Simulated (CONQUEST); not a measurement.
Single-point calculation at one volume of an equation of state, with input and output: Ti2O

- system: Ti2O (P-3m1, 6 atoms in the cell)
- method: Kohn-Sham DFT of a periodic cell, PBE, PseudoDojo NC PBE, no spin polarisation (CONQUEST 1.3)

The structure derives from an entry of the Crystallography Open Database. It belongs to a series of runs on one base structure; here: volume scaled by 0.94.

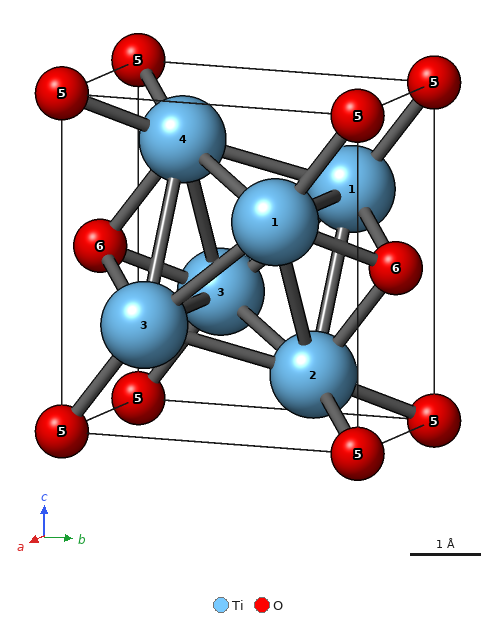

Fig. 1: The structure as given in the input (ball-and-stick view of the cell of the calculation, seen slightly off an axis; atoms are numbered from 1 in the order of the input).

Key numbers:

- outcome: converged
- space group (tolerance 0.01 Å): P-3m1 (164)
- electrons treated: 60
- free energy: −7365.2518 eV
- Fermi energy: −7.809 eV
- gap on the k-point mesh: none (metallic)
- pressure: 29.84 GPa
- largest force (length of the vector): 1.082 eV/Å
- hardware: 1 thread of Intel Xeon (Sapphire Rapids), 16 GiB of memory available, shared host
- wall time: 3.2 min
- peak memory: 2 GiB

Notes:

The cell is under a pressure of 30 GPa at this level, so it is not at its equilibrium volume.

Input:
```
IO.Title Ti2O
IO.Coordinates coords.dat
IO.FractionalAtomicCoords T
IO.Iprint 2
IO.Iprint_init 1
General.NumberOfSpecies 2
General.PseudopotentialType hamann
AtomMove.TypeOfRun static
AtomMove.FullStress T
Grid.PointsAlongX 32
Grid.PointsAlongY 60
Grid.PointsAlongZ 60
DM.SolutionMethod diagon
Diag.MPMesh T
Diag.GammaCentred T
Diag.MPMeshX 7
Diag.MPMeshY 4
Diag.MPMeshZ 4
Diag.kT 0.00183747
minE.SCTolerance 1e-6
SC.MaxIters 100
IO.AtomChargeOutput T
%block ChemicalSpeciesLabel
1 47.880 Ti
2 16.000 O
%endblock
```

Launch command:
```bash
Conquest
```

Log:
```
Simulation cell dimensions:     5.4042 a0 x     8.7245 a0 x     9.3604 a0

      Atomic coordinates (a0)
         Atom         X         Y         Z  Species
            1    0.0000    6.2926    6.2403        1
            2    2.7021    6.2926    1.5601        1
            3    0.0000    2.4319    3.1201        1
            4    2.7021    2.4319    7.8004        1
            5    0.0000    0.0000    0.0000        2
            6    2.7021    0.0000    4.6802        2

         Monkhorst-Pack mesh:   7 x   4 x   4 gamma-centred
        This calculation includes non-local pseudopotentials,
         with a maximum core radius of      8.22691935

    Job title: Ti2O
    Job to be run: static calculation

    Ground state search:
      Support functions represented with PAO basis
      1:1 PAO to SF mapping
      Non-spin-polarised electrons
      Solving for the K matrix using diagonalisation
      Using Fermi-Dirac smearing

    Integration grid size:     32 x   60 x   60

    Integration grid spacing:  0.169 a0 x 0.145 a0 x 0.156 a0

    Number of species:  2
    --------------------------------------------------------
    |   #  mass (au)  Charge (e)  SF Rad (a0)  NSF  Label  |
    --------------------------------------------------------
    |   1     47.880      12.000        8.444   19  Ti     |
    |   2     16.000       6.000        5.235   13  O      |
    --------------------------------------------------------
          SCF tolerance:                 0.00000100
          SCF iterations:               100

    The functional used will be GGA PBE96

           radial cut-off to be used is taken to be max PAO cut-off radius for this species:    8.226919

           greatest ang. mom. for making density from PAOs:  2

           radial cut-off to be used is taken to be max PAO cut-off radius for this species:    4.914330

           greatest ang. mom. for making density from PAOs:  2
    Minimum blocs/proc is     1800. Maximum blocs/proc is     1800
    set_atom_dens: In set_atomic_density, electrons :      60.000000000000
 matrix_size & matrix_size_padH =          102         102

    Screened ion int: energy:    -206.687986953749 Ha

    new_SC_potl: Starting.  Tolerance:  0.10000E-05

    PulayMixSC: Starting Pulay mixing, A_up =  0.500 A_dn =  0.500
    PulayMixSC: Spin non-polarised calculation.
          Harris-Foulkes Energy            :      -270.749569011590097 Ha
          GroundState Energy (E-(1/2)TS)   :      -270.749817356278470 Ha
          Free Energy (E-TS)               :      -270.750065700966900 Ha
          DFT Total Energy                 :      -270.540399250471069 Ha
          Total number of electrons        :        60.000000000001329
    PulayMixSC: Pulay iteration     1 residual:              0.39480E-02
          Harris-Foulkes Energy            :      -270.688199261932823 Ha
          GroundState Energy (E-(1/2)TS)   :      -270.688492211992411 Ha
          Free Energy (E-TS)               :      -270.688785162052000 Ha
          DFT Total Energy                 :      -270.602132612975936 Ha
          Total number of electrons        :        60.000021990500137
    PulayMixSC: Pulay iteration     2 residual:              0.25822E-02
          Harris-Foulkes Energy            :      -270.669951607092116 Ha
          GroundState Energy (E-(1/2)TS)   :      -270.670271432877598 Ha
          Free Energy (E-TS)               :      -270.670591258663080 Ha
          DFT Total Energy                 :      -270.660347884024645 Ha
          Total number of electrons        :        60.000029383365359
    PulayMixSC: Pulay iteration     3 residual:              0.89591E-03
          Harris-Foulkes Energy            :      -270.667981353191863 Ha
          GroundState Energy (E-(1/2)TS)   :      -270.668282921437594 Ha
          Free Energy (E-TS)               :      -270.668584489683269 Ha
          DFT Total Energy                 :      -270.665675991001990 Ha
          Total number of electrons        :        60.000040132180963
    PulayMixSC: Pulay iteration     4 residual:              0.41528E-03
          Harris-Foulkes Energy            :      -270.667418285081908 Ha
          GroundState Energy (E-(1/2)TS)   :      -270.667725897143328 Ha
          Free Energy (E-TS)               :      -270.668033509204747 Ha
          DFT Total Energy                 :      -270.667322047868936 Ha
          Total number of electrons        :        60.000045682275783
    PulayMixSC: Pulay iteration     5 residual:              0.10604E-03
          Harris-Foulkes Energy            :      -270.667392483003596 Ha
          GroundState Energy (E-(1/2)TS)   :      -270.667701044455441 Ha
          Free Energy (E-TS)               :      -270.668009605907287 Ha
          DFT Total Energy                 :      -270.667391857332177 Ha
          Total number of electrons        :        60.000046074342144
    PulayMixSC: Pulay iteration     6 residual:              0.74567E-05
          Harris-Foulkes Energy            :      -270.667392333768021 Ha
          GroundState Energy (E-(1/2)TS)   :      -270.667700810824897 Ha
          Free Energy (E-TS)               :      -270.668009287881773 Ha
          DFT Total Energy                 :      -270.667392299498545 Ha
          Total number of electrons        :        60.000046336502564
    PulayMixSC: Pulay iteration     7 residual:              0.24168E-05
          Harris-Foulkes Energy            :      -270.667392690229178 Ha
          GroundState Energy (E-(1/2)TS)   :      -270.667701172212503 Ha
          Free Energy (E-TS)               :      -270.668009654195828 Ha
          DFT Total Energy                 :      -270.667392688737664 Ha
          Total number of electrons        :        60.000046207080779
    PulayMixSC: Pulay iteration     8 residual:              0.59855E-06
    PulayMixSC: Reached SCF tolerance of  0.59855E-06 after      8 iterations
      | Number of electrons      =        60.000046
      |* band energy as 2Tr[K.H] =       -70.320957590926966 Ha
      |  screened ion-ion energy =      -206.687986953749089 Ha
      |  Ha correction           =         1.125803556681149 Ha
      |  XC correction           =         5.215741092882807 Ha
      | GS Energy as E-(1/2)TS   =      -270.667701172212503 Ha
      | Free Energy as E-TS      =      -270.668009654195828 Ha
      |* Harris-Foulkes energy   =      -270.667392690229178 Ha
      |* DFT total energy        =      -270.667392688737664 Ha
      |  estimated accuracy      =        -0.000000001491514 Ha

    force: Forces on atoms (Ha/a0)
    force:  Atom   X              Y              Z
    force:     1  -0.0000000000   0.0210451830  -0.0000788437
    force:     2  -0.0000000000   0.0210451826  -0.0000788440
    force:     3  -0.0000000000  -0.0210451829   0.0000788441
    force:     4   0.0000000000  -0.0210451831   0.0000788436
    force:     5  -0.0000000000  -0.0000000000  -0.0000000000
    force:     6  -0.0000000000   0.0000000000   0.0000000000

    force: Maximum force :        0.02104518(Ha/a0) on atom         4 in y direction
    force: Force Residual:        0.01718344 Ha/a0
    force: Total stress:        -27.40151118     0.00000000     0.00000000 GPa
                             0.00000000   -34.65748235     0.32368625
                             0.00000000     0.32368622   -27.45299618
    force: Average pressure:     29.83732990 GPa

    force: Finished force
    get_E_and_F: Change in energy during last step of electronic optimisation: -0.35646E-06

    BIBLIOGRAPHY: Please consider citing the following references in the conquest.bib file

    CONQUEST:         Bowler2002pt, Miyazaki2004, Nakata2020
    Basis:            Bowler2019
    DM:               Bowler:2006xr
    Pseudopotentials: Hamann2013, Bowler2019
    XC functional:    Perdew1996
```

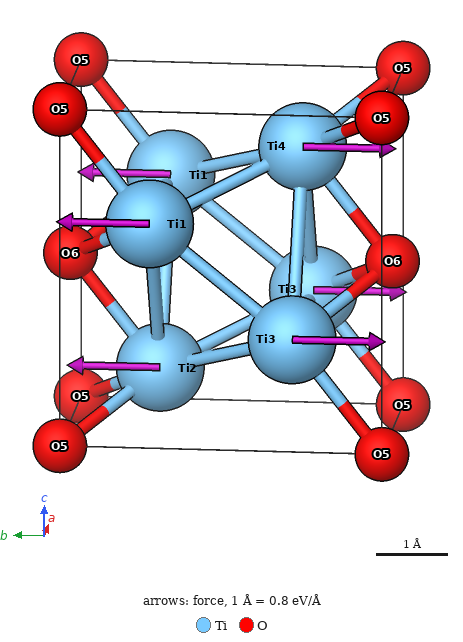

Fig. 2: Forces on the atoms as pink arrows (ball-and-stick view of the cell of the calculation, seen at an oblique angle; atoms are numbered from 1 in the order of the input). The largest act on all 4 Ti atoms (1.08 eV/Å). The geometry is not a stationary point of this energy.

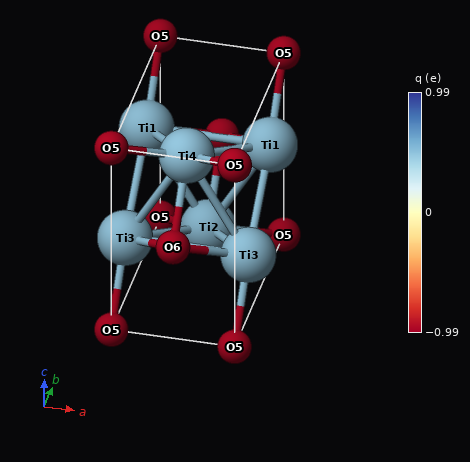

Fig. 3: Mulliken charges, as the colour of each atom (ball-and-stick view of the cell of the calculation, seen at an oblique angle; atoms are numbered from 1 in the order of the input). By element: Ti +0.47 and O −0.94 e.
